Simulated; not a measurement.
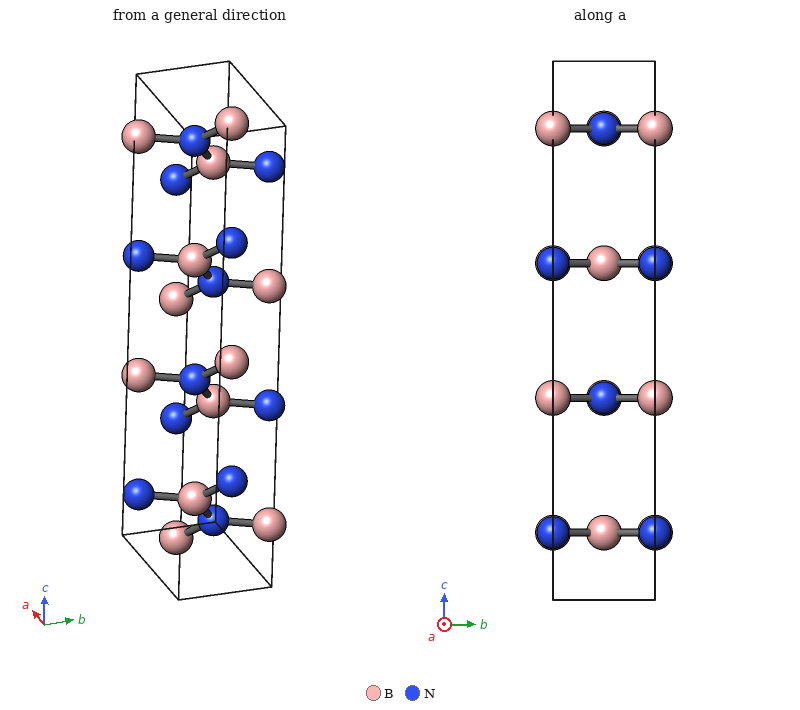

Crystal structure, ball-and-stick style, seen from a general direction and along the a axis. The box is the conventional unit cell; atoms on or close to its faces, edges and corners are drawn wherever they repeat.

A stick is drawn for B–N up to 1.80 Å (cut-off distances).

> What composition does the cell have?

BN. The cell holds 8 B, 8 N, counting shared atoms by their share.

> Give the crystal system and centring.

Base-centred monoclinic.

> Give the coordination environment of N.

Three B in a trigonal planar arrangement.

> What lies around B?

Three N in a trigonal planar arrangement.

> Does the bonding give isolated units, chains, sheets or a framework?

The contacts within bonding distance build BN layers parallel to (001).

Origin of the cell: a structure as deposited in the Crystallography Open Database. The cell was then strained or its atoms displaced on purpose. A calculation with the program used it as input.

Time and hardware: a run of the PBE+D3(BJ) single point behind this (8 atoms in its input) took 2.7 s (wall time) on 2 threads of Arm Neoverse V1, with a peak memory of 0.37 GiB. The host was shared, and the program was a development build.
